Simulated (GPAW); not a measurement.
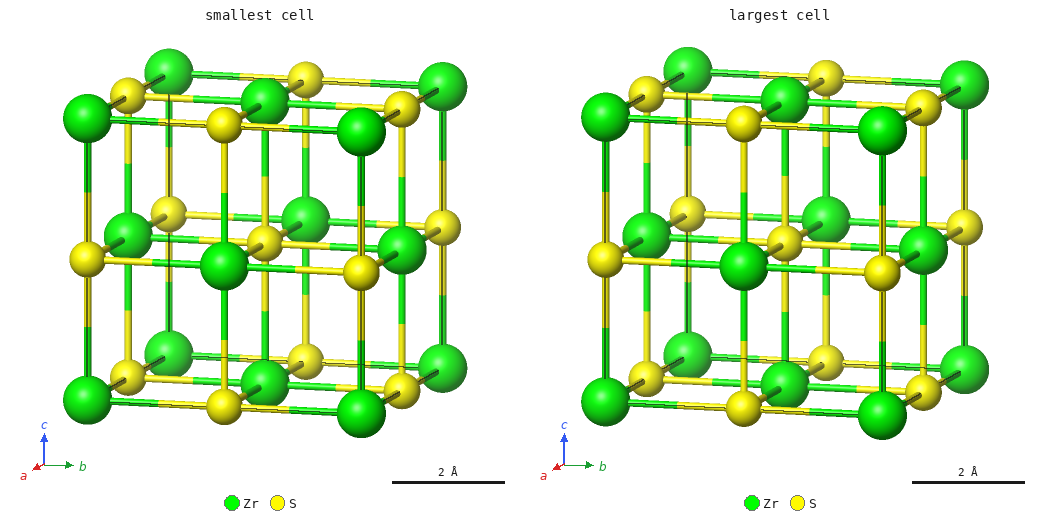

ZrS, rock salt (NaCl type), space group Fm-3m (No. 225), relaxed (cell and atoms, zero pressure) with five choices of dispersion term on top of PBEsol; the smallest and the largest of the relaxed conventional cells are drawn to one scale (sticks follow a distance rule). The start was a structure as deposited in the Crystallography Open Database.

Alike in all runs: GPAW 26.7.0; functional PBEsol; potentials PAW data sets generated in the run's folder for this functional; cutoff 600 eV; k mesh 9 × 9 × 9 on the run's cell of 2 atoms; occupations fermi-dirac, width 0.05 eV; no spin polarisation; no spin-orbit coupling. All runs are metallic.

```tsv
level	volume (Å³/atom)	a (Å)
D4	16.95	5.137
D3(BJ)-ATM	16.70	5.112
none	17.16	5.158
D3(BJ)	16.62	5.104
D3	?	?
```

Q: What does D3 give?

A: Volume 16.89 Å³/atom; a 5.132 Å. That is between D3(BJ)-ATM and D4 in volume.

Q: Order the levels by the relaxed volume, smallest first.

A: D3(BJ) (16.62 Å³/atom), D3(BJ)-ATM (16.70 Å³/atom), D3 (16.89 Å³/atom), D4 (16.95 Å³/atom), none (17.16 Å³/atom). Rows within a few tenths of a per cent can't be told apart.

Caveat: later steps reuse the first step's grids; pairwise dispersion terms can overbind metals strongly.

Time and hardware: 5 timed runs behind this (inputs of 2 atoms) needed 60 s to 2.1 min of wall time each (median 62 s), on one thread of Arm Neoverse V2. For example: PBEsol cell relaxation, 60 s; PBEsol+D3 cell relaxation, 62 s; PBEsol+D3(BJ) cell relaxation, 62 s; PBEsol+D4 cell relaxation, 2.1 min. This isn't a like-for-like benchmark. The hosts were shared, so the times are rough.
